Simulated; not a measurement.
**Al₈Sb₈H₃CI: geometry relaxation (part 3 of 3)**

Continued. System: Al₈Sb₈H₃CI (slab, 21 atoms in the cell). Method: DFT PBE+D3(BJ), scalar-relativistic, plane waves, PAW, no spin polarisation; cutoff 420 eV, 2×3×1 k-mesh, Gaussian smearing of 0.05 eV. The structure derives from an entry of the Crystallography Open Database. The input holds or restrains some coordinates. It belongs to a series of runs on one base structure; here: 1 CH3I a cell, upright, over a hollow Sb-Al-Sb site.

Geometry of the input (Å; fractional positions):
```
8.6961  0.0000  0.0000
0.0000  6.1491  0.0000
0.0000  0.0000  27.0239
Al 0.5000  0.7500  0.2960
Al 0.0000  0.7500  0.2960
Sb 0.2500  0.5000  0.2960
Sb 0.7500  0.5000  0.2960
Al 0.7500  0.2500  0.3765
Al 0.2500  0.2500  0.3765
Sb 0.5000  0.0000  0.3765
Sb 0.0000  0.0000  0.3765
Al 0.0000  0.7579  0.4611
Al 0.5000  0.7579  0.4611
Sb 0.7500  0.5085  0.4564
Sb 0.2500  0.5085  0.4564
Al 0.2500  0.1793  0.5182
Al 0.7500  0.1793  0.5182
Sb 0.0000  -0.0306  0.5477
Sb 0.5000  -0.0306  0.5477
C  0.7500  0.7060  0.6954
I  0.7500  0.7060  0.6165
H  0.8457  0.8091  0.7091
H  0.6390  0.7717  0.7091
H  0.7653  0.5373  0.7091
```

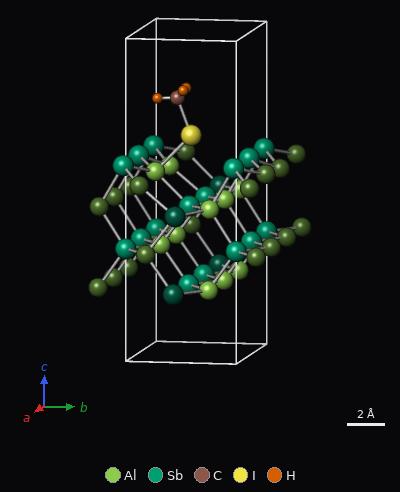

Figure 1. The geometry at step 17 of the log (ball-and-stick view of the cell of the calculation, with the vacuum cut short, seen slightly off an axis; neighbours outside the cell are drawn fainter).

Trajectory as extended XYZ (Å, eV, eV/Å), 10 of the 30 frames kept, from step=1 to step=30:
```
21
Lattice="8.6961 0.0000 0.0000 0.0000 6.1491 0.0000 0.0000 0.0000 27.0239" Properties=species:S:1:pos:R:3:forces:R:3 step=1 energy=-63988.81467
Al    4.3481    4.6118    8.0000    0.0107  -0.7361   1.0584
Al    0.0000    4.6118    8.0000   -0.0107  -0.7362   1.0584
Sb    2.1740    3.0746    8.0000    0.0000   0.1287  -1.0877
Sb    6.5221    3.0746    8.0000    0.0000   0.1248  -1.0833
Al    6.5221    1.5373   10.1740    0.0000   0.3036   0.1457
Al    2.1740    1.5373   10.1740   -0.0001   0.3172   0.2067
Sb    4.3481    0.0000   10.1740    0.0141   0.3160  -0.1506
Sb    0.0000    0.0000   10.1740   -0.0141   0.3161  -0.1504
Al    0.0000    4.6601   12.4610    0.0936   0.0219  -0.0234
Al    4.3481    4.6601   12.4610   -0.0940   0.0223  -0.0234
Sb    6.5221    3.1269   12.3343   -0.0003  -0.0406   0.0476
Sb    2.1740    3.1269   12.3343    0.0001   0.0668   0.0453
Al    2.1740    1.1023   14.0045    0.0003   0.0307  -0.2808
Al    6.5221    1.1023   14.0045   -0.0001   0.1359   0.0367
Sb    0.0000   -0.1883   14.8009    0.4835   0.3520  -0.4118
Sb    4.3481   -0.1883   14.8009   -0.4845   0.3506  -0.4125
C     6.5221    4.3413   18.7929   -0.0068  -0.1595   1.2318
I     6.5221    4.3413   16.6609    0.0046  -0.8248   0.6309
H     7.3543    4.9750   19.1627   -0.3280  -0.2615  -0.3045
H     5.5572    4.7451   19.1627    0.3871  -0.1654  -0.2916
H     6.6548    3.3038   19.1627   -0.0556   0.4351  -0.2384
21
Lattice="8.6961 0.0000 0.0000 0.0000 6.1491 0.0000 0.0000 0.0000 27.0239" Properties=species:S:1:pos:R:3:forces:R:3 step=4 energy=-63989.30177
Al    4.3481    4.6118    8.0000   -0.0063  -0.7409   1.0704
Al    0.0000    4.6118    8.0000    0.0063  -0.7408   1.0703
Sb    2.1740    3.0746    8.0000    0.0000   0.1455  -1.1374
Sb    6.5221    3.0746    8.0000    0.0000   0.1385  -1.0883
Al    6.5221    1.5373   10.1740   -0.0001   0.3281   0.2082
Al    2.1740    1.5373   10.1740    0.0000   0.3300   0.1923
Sb    4.3481    0.0000   10.1740    0.0157   0.3653  -0.2158
Sb    0.0000    0.0000   10.1740   -0.0158   0.3652  -0.2158
Al    0.0002    4.6790   12.4564   -0.0293  -0.0101   0.0038
Al    4.3474    4.6791   12.4565    0.0293  -0.0101   0.0030
Sb    6.5219    3.1432   12.3366   -0.0002   0.0270   0.0077
Sb    2.1739    3.1705   12.3031    0.0000   0.0163  -0.0435
Al    2.1741    1.1387   13.9188   -0.0001   0.1051  -0.0727
Al    6.5216    1.1376   14.0182   -0.0001  -0.0083   0.0823
Sb    0.0403   -0.1260   14.7563   -0.1162  -0.0110   0.0287
Sb    4.3073   -0.1267   14.7568    0.1162  -0.0108   0.0289
C     6.5226    4.0232   19.0249    0.0067   0.0148   0.3203
I     6.5247    3.8090   16.8960    0.0013  -0.2369  -0.1774
H     7.3543    4.6879   19.2856   -0.0821  -0.1130  -0.0263
H     5.5636    4.4702   19.3090    0.0933  -0.0834  -0.0229
H     6.6500    3.0291   19.4669   -0.0185   0.1327  -0.0191
21
Lattice="8.6961 0.0000 0.0000 0.0000 6.1491 0.0000 0.0000 0.0000 27.0239" Properties=species:S:1:pos:R:3:forces:R:3 step=7 energy=-63989.38911
Al    4.3481    4.6118    8.0000   -0.0147  -0.7415   1.0723
Al    0.0000    4.6118    8.0000    0.0146  -0.7413   1.0722
Sb    2.1740    3.0746    8.0000   -0.0001   0.1490  -1.1431
Sb    6.5221    3.0746    8.0000   -0.0001   0.1413  -1.0702
Al    6.5221    1.5373   10.1740   -0.0001   0.3389   0.2434
Al    2.1740    1.5373   10.1740   -0.0001   0.3347   0.1984
Sb    4.3481    0.0000   10.1740    0.0209   0.3460  -0.1739
Sb    0.0000    0.0000   10.1740   -0.0211   0.3455  -0.1737
Al   -0.0089    4.6804   12.4698   -0.0050   0.0000   0.0092
Al    4.3564    4.6805   12.4698    0.0050   0.0000   0.0090
Sb    6.5217    3.1338   12.3540    0.0000  -0.0088  -0.0155
Sb    2.1738    3.1766   12.2989    0.0001  -0.0154  -0.0163
Al    2.1742    1.1407   13.9207   -0.0002   0.0118   0.0490
Al    6.5213    1.1345   14.0543   -0.0001  -0.0004   0.0518
Sb    0.0304   -0.1357   14.7821   -0.0052  -0.0160  -0.0108
Sb    4.3170   -0.1368   14.7829    0.0053  -0.0155  -0.0113
C     6.5233    3.7363   19.0102    0.0082   0.0002  -0.0508
I     6.5278    3.3998   16.8712    0.0007  -0.0629  -0.0203
H     7.3549    4.4100   19.2242    0.0341  -0.0219  -0.0114
H     5.5684    4.2014   19.2584   -0.0444  -0.0211  -0.0084
H     6.6458    2.7731   19.5069    0.0019  -0.0220   0.0006
21
Lattice="8.6961 0.0000 0.0000 0.0000 6.1491 0.0000 0.0000 0.0000 27.0239" Properties=species:S:1:pos:R:3:forces:R:3 step=11 energy=-63989.50692
Al    4.3481    4.6118    8.0000   -0.0218  -0.7303   1.0823
Al    0.0000    4.6118    8.0000    0.0219  -0.7299   1.0821
Sb    2.1740    3.0746    8.0000   -0.0001   0.1421  -1.1332
Sb    6.5221    3.0746    8.0000   -0.0001   0.1127  -1.0214
Al    6.5221    1.5373   10.1740    0.0001   0.3192   0.2679
Al    2.1740    1.5373   10.1740    0.0000   0.2741   0.1649
Sb    4.3481    0.0000   10.1740    0.0309   0.3098  -0.1655
Sb    0.0000    0.0000   10.1740   -0.0309   0.3092  -0.1655
Al   -0.0064    4.6513   12.4568   -0.0078  -0.0045   0.0120
Al    4.3545    4.6514   12.4568    0.0083  -0.0041   0.0114
Sb    6.5220    3.0926   12.3901    0.0002   0.0038  -0.0297
Sb    2.1741    3.1446   12.3013    0.0001   0.0070   0.0195
Al    2.1745    1.1436   13.9755    0.0003  -0.0018  -0.0275
Al    6.5207    1.1120   14.1561   -0.0001   0.0173   0.0531
Sb    0.0460   -0.1875   14.7750    0.0344   0.0102  -0.0136
Sb    4.3014   -0.1897   14.7763   -0.0339   0.0097  -0.0107
C     6.5241    3.2427   18.5615    0.0059  -0.1292   0.2286
I     6.5372    3.1791   16.3868    0.0017   0.0909  -0.0877
H     7.3679    3.8762   18.8556   -0.0731  -0.0579  -0.0702
H     5.5670    3.6819   18.8612    0.0744  -0.0364  -0.0730
H     6.6358    2.2268   18.9570   -0.0104   0.0891  -0.1227
21
Lattice="8.6961 0.0000 0.0000 0.0000 6.1491 0.0000 0.0000 0.0000 27.0239" Properties=species:S:1:pos:R:3:forces:R:3 step=14 energy=-63989.58724
Al    4.3481    4.6118    8.0000   -0.0119  -0.7387   1.0729
Al    0.0000    4.6118    8.0000    0.0123  -0.7377   1.0725
Sb    2.1740    3.0746    8.0000   -0.0001   0.1465  -1.1408
Sb    6.5221    3.0746    8.0000    0.0000   0.1210  -1.0330
Al    6.5221    1.5373   10.1740   -0.0001   0.3322   0.2305
Al    2.1740    1.5373   10.1740    0.0008   0.3098   0.1910
Sb    4.3481    0.0000   10.1740    0.0394   0.3514  -0.1622
Sb    0.0000    0.0000   10.1740   -0.0385   0.3503  -0.1628
Al   -0.0192    4.6724   12.4638    0.0110  -0.0158  -0.0144
Al    4.3696    4.6739   12.4647   -0.0109  -0.0159  -0.0133
Sb    6.5227    3.1009   12.3765    0.0004  -0.0111  -0.0305
Sb    2.1757    3.1870   12.2831   -0.0005  -0.0059   0.0118
Al    2.1760    1.1927   13.9490   -0.0006   0.0025  -0.0104
Al    6.5216    1.1825   14.2276   -0.0001   0.0155  -0.0463
Sb    0.0608   -0.1419   14.7627    0.0191   0.0268   0.0167
Sb    4.2885   -0.1439   14.7666   -0.0176   0.0250   0.0177
C     6.5194    2.9322   18.3391    0.0406  -0.1908  -0.1056
I     6.5399    3.2747   16.1677   -0.0023  -0.0372   0.1539
H     7.3625    3.5039   18.7352   -0.0098  -0.0664  -0.0155
H     5.5623    3.3147   18.6986   -0.0136  -0.0456  -0.0071
H     6.6301    1.8537   18.5064   -0.0178   0.1844  -0.0251
21
Lattice="8.6961 0.0000 0.0000 0.0000 6.1491 0.0000 0.0000 0.0000 27.0239" Properties=species:S:1:pos:R:3:forces:R:3 step=17 energy=-63989.67121
Al    4.3481    4.6118    8.0000   -0.0008  -0.7490   1.0721
Al    0.0000    4.6118    8.0000    0.0013  -0.7481   1.0714
Sb    2.1740    3.0746    8.0000   -0.0002   0.1478  -1.1321
Sb    6.5221    3.0746    8.0000    0.0000   0.1299  -1.0731
Al    6.5221    1.5373   10.1740   -0.0007   0.3216   0.1815
Al    2.1740    1.5373   10.1740    0.0015   0.3170   0.1893
Sb    4.3481    0.0000   10.1740    0.0215   0.3569  -0.1657
Sb    0.0000    0.0000   10.1740   -0.0207   0.3575  -0.1691
Al   -0.0129    4.6724   12.4607   -0.0029  -0.0002  -0.0030
Al    4.3632    4.6743   12.4628    0.0031  -0.0002  -0.0051
Sb    6.5227    3.1183   12.3415   -0.0008   0.0016  -0.0010
Sb    2.1756    3.1751   12.2970    0.0004  -0.0006   0.0022
Al    2.1764    1.1759   13.9591    0.0002   0.0055  -0.0006
Al    6.5219    1.2258   14.1973    0.0001   0.0134   0.0015
Sb    0.0402   -0.1322   14.7607   -0.0150  -0.0088   0.0046
Sb    4.3097   -0.1339   14.7661    0.0130  -0.0064   0.0072
C     6.5113    2.4529   18.2821    0.0114  -0.0043   0.0426
I     6.5463    3.2248   16.2426    0.0028  -0.0424   0.0907
H     7.3478    2.9381   18.7941   -0.0434  -0.0909  -0.0274
H     5.5505    2.7532   18.7080    0.0297  -0.0620  -0.0262
H     6.6251    1.3657   18.2451   -0.0004   0.0625  -0.0595
21
Lattice="8.6961 0.0000 0.0000 0.0000 6.1491 0.0000 0.0000 0.0000 27.0239" Properties=species:S:1:pos:R:3:forces:R:3 step=20 energy=-63989.75471
Al    4.3481    4.6118    8.0000    0.0061  -0.7574   1.0717
Al    0.0000    4.6118    8.0000   -0.0055  -0.7550   1.0690
Sb    2.1740    3.0746    8.0000   -0.0012   0.1485  -1.1190
Sb    6.5221    3.0746    8.0000    0.0002   0.1365  -1.0972
Al    6.5221    1.5373   10.1740   -0.0050   0.2869   0.1239
Al    2.1740    1.5373   10.1740    0.0054   0.3607   0.2452
Sb    4.3481    0.0000   10.1740    0.0056   0.3627  -0.1592
Sb    0.0000    0.0000   10.1740   -0.0058   0.3675  -0.1712
Al   -0.0187    4.6752   12.4593    0.0444   0.0027   0.0282
Al    4.3668    4.6837   12.4685   -0.0428   0.0052   0.0270
Sb    6.5198    3.1279   12.3129    0.0004   0.0595   0.0628
Sb    2.1758    3.1685   12.3219   -0.0007  -0.0241  -0.0142
Al    2.1763    1.1680   14.0013   -0.0010   0.0117  -0.0316
Al    6.5199    1.2908   14.1999   -0.0003  -0.0699   0.0583
Sb    0.0098   -0.1236   14.7660   -0.0420  -0.0431  -0.0292
Sb    4.3353   -0.1216   14.7849    0.0429  -0.0340  -0.0162
C     6.5007    2.0116   18.2467    0.0182  -0.1377  -0.0664
I     6.6166    3.1567   16.4016    0.0137   0.1190   0.0910
H     7.3146    2.3618   18.8882   -0.0242  -0.0491  -0.0868
H     5.5229    2.2067   18.6917   -0.0073  -0.0240  -0.0537
H     6.6210    0.9632   17.9571   -0.0011   0.0347   0.0683
21
Lattice="8.6961 0.0000 0.0000 0.0000 6.1491 0.0000 0.0000 0.0000 27.0239" Properties=species:S:1:pos:R:3:forces:R:3 step=24 energy=-63989.85192
Al    4.3481    4.6118    8.0000    0.0150  -0.7664   1.0848
Al    0.0000    4.6118    8.0000   -0.0135  -0.7615   1.0716
Sb    2.1740    3.0746    8.0000   -0.0051   0.1404  -1.0976
Sb    6.5221    3.0746    8.0000    0.0040   0.1408  -1.1228
Al    6.5221    1.5373   10.1740   -0.0274   0.3017   0.1631
Al    2.1740    1.5373   10.1740    0.0290   0.3443   0.2337
Sb    4.3481    0.0000   10.1740   -0.0105   0.3105  -0.1145
Sb    0.0000    0.0000   10.1740    0.0120   0.3437  -0.1672
Al   -0.0093    4.6349   12.4340    0.0062  -0.0034  -0.0036
Al    4.3608    4.6813   12.4841   -0.0041   0.0041   0.0009
Sb    6.5119    3.1178   12.3175    0.0017  -0.0013   0.0014
Sb    2.1845    3.1246   12.3527   -0.0054  -0.0013  -0.0016
Al    2.1818    1.1118   14.0393    0.0031  -0.0056   0.0031
Al    6.5327    1.3057   14.2245    0.0078   0.0046  -0.0034
Sb   -0.0174   -0.1878   14.7444   -0.0038  -0.0219  -0.0134
Sb    4.3659   -0.1454   14.8251   -0.0004  -0.0037   0.0018
C     6.4504    1.4988   17.9772   -0.0228   0.1051   0.0412
I     6.9557    3.0629   16.5331   -0.0289  -0.0902   0.0896
H     7.1214    1.6486   18.8325   -0.1044  -0.0788  -0.1609
H     5.3984    1.6319   18.2486    0.0943   0.0045  -0.0478
H     6.6162    0.5450   17.4666    0.0532   0.0349   0.0418
21
Lattice="8.6961 0.0000 0.0000 0.0000 6.1491 0.0000 0.0000 0.0000 27.0239" Properties=species:S:1:pos:R:3:forces:R:3 step=27 energy=-63989.86297
Al    4.3481    4.6118    8.0000    0.0187  -0.7740   1.0908
Al    0.0000    4.6118    8.0000   -0.0164  -0.7600   1.0702
Sb    2.1740    3.0746    8.0000   -0.0067   0.1389  -1.0944
Sb    6.5221    3.0746    8.0000    0.0074   0.1408  -1.1317
Al    6.5221    1.5373   10.1740   -0.0377   0.2943   0.1518
Al    2.1740    1.5373   10.1740    0.0438   0.3327   0.2241
Sb    4.3481    0.0000   10.1740   -0.0102   0.2993  -0.0987
Sb    0.0000    0.0000   10.1740    0.0189   0.3361  -0.1954
Al   -0.0005    4.6178   12.4174    0.0013   0.0003   0.0332
Al    4.3611    4.6780   12.4865    0.0026  -0.0177  -0.0179
Sb    6.5151    3.1129   12.3149   -0.0404  -0.0059  -0.0112
Sb    2.1905    3.1085   12.3590    0.0421  -0.0051   0.0038
Al    2.2240    1.0854   14.0396   -0.0735   0.0052   0.0044
Al    6.5349    1.2850   14.2051    0.0691  -0.0005   0.0059
Sb    0.0001   -0.1980   14.7173   -0.0088  -0.0268   0.0046
Sb    4.3895   -0.1823   14.8521   -0.0155   0.0271  -0.0706
C     6.3621    1.4060   17.8341   -0.0519  -0.1415   0.1033
I     6.9849    3.0149   16.5191    0.0060   0.0569  -0.0033
H     6.7405    1.6433   18.8363   -0.0836  -0.0180  -0.1496
H     5.2668    1.3563   17.7933    0.1867   0.0157   0.0282
H     6.8202    0.4931   17.4313   -0.0505   0.1011   0.0548
21
Lattice="8.6961 0.0000 0.0000 0.0000 6.1491 0.0000 0.0000 0.0000 27.0239" Properties=species:S:1:pos:R:3:forces:R:3 step=30 energy=-63989.87046
Al    4.3481    4.6118    8.0000    0.0168  -0.7667   1.0888
Al    0.0000    4.6118    8.0000   -0.0161  -0.7630   1.0732
Sb    2.1740    3.0746    8.0000   -0.0058   0.1375  -1.0944
Sb    6.5221    3.0746    8.0000    0.0051   0.1392  -1.1282
Al    6.5221    1.5373   10.1740   -0.0316   0.2891   0.1497
Al    2.1740    1.5373   10.1740    0.0329   0.3308   0.2222
Sb    4.3481    0.0000   10.1740   -0.0135   0.2987  -0.1227
Sb    0.0000    0.0000   10.1740    0.0147   0.3404  -0.1825
Al   -0.0080    4.6198   12.4203   -0.0017   0.0019   0.0068
Al    4.3555    4.6734   12.4791    0.0008  -0.0051  -0.0076
Sb    6.5092    3.1117   12.3153   -0.0039  -0.0017  -0.0027
Sb    2.1829    3.1103   12.3577    0.0060   0.0001  -0.0001
Al    2.1819    1.0900   14.0389   -0.0038   0.0013   0.0002
Al    6.5396    1.2912   14.2125    0.0044   0.0030  -0.0047
Sb   -0.0184   -0.2145   14.7348    0.0030  -0.0018  -0.0008
Sb    4.3712   -0.1593   14.8193   -0.0056   0.0001  -0.0020
C     6.3771    1.3878   17.8551    0.0094  -0.0121   0.0225
I     6.9503    3.0181   16.5371   -0.0015  -0.0047   0.0002
H     6.6610    1.6864   18.8672   -0.0107  -0.0066  -0.0224
H     5.2995    1.2501   17.7458    0.0135  -0.0038   0.0002
H     6.9338    0.5098   17.5129   -0.0125   0.0233   0.0042
```

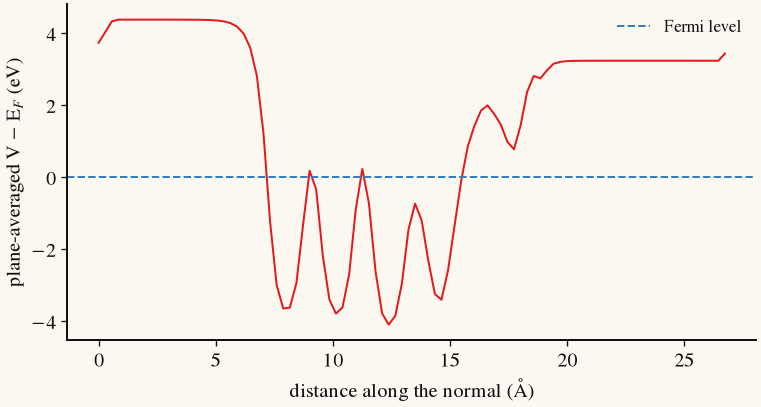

Figure 2. Plane average of the electrostatic potential energy of an electron across the cell, from the Fermi level. The vacuum level lies 3.24 eV above the Fermi level on the upper side and 4.38 eV on the lower.

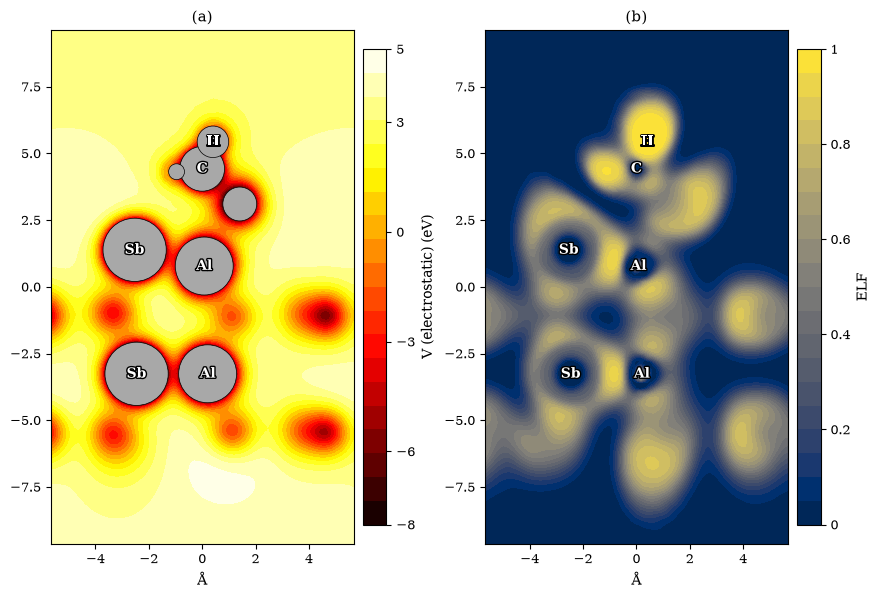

Figure 3. (a) electrostatic potential energy of an electron; (b) electron localisation function on the (11̄0) plane of the calculation cell, a cut from vacuum to vacuum. Grey discs, where drawn, cover atomic cores. The section cuts through Al, Sb, C and H sites. C–H (1.09 Å): the ELF climbs to about 1 towards the hydrogen, as it does in any bond to H; a covalent bond by its length. Al–Sb (2.68 Å): the ELF is about 0.80 at the midpoint. Core electrons are frozen (PAW), so the fields are smoothed inside the atomic spheres.

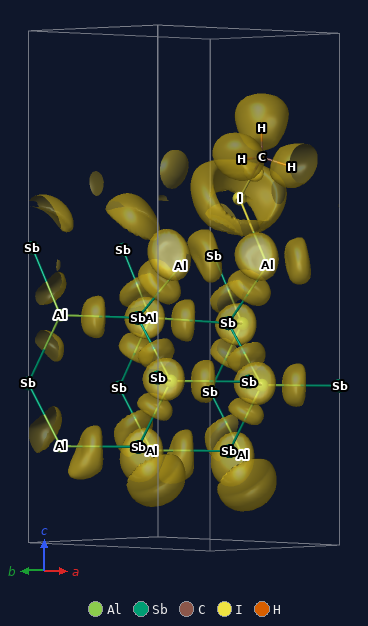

Figure 4. Isosurface of the ELF at 0.75 (yellow), seen at an oblique angle. Only the valence region is drawn (cores and ρ < 0.01 e/Å³ removed). Sticks mark near contacts. Counts are for one cell; the picture repeats the cell along the surface.  Values along the shortest contacts: C–H (1.09 Å): the ELF climbs to about 1 towards the hydrogen (a covalent bond by its length). C–I (2.17 Å): the ELF peaks at about 0.85 between the atoms, which marks a covalent bond.

Cost: the PBE+D3(BJ) relaxation behind this (21 atoms in its input) took 14 min of wall time on 4 threads of Arm Neoverse V1, with a peak memory of 2.7 GiB. The command was `dft run input.yaml --threads 4 --pin off --max-ram 10240MiB --backend cpu --events-out ev --progress --plain --runs-dir out`. The host was shared with other jobs. The program was a development build.
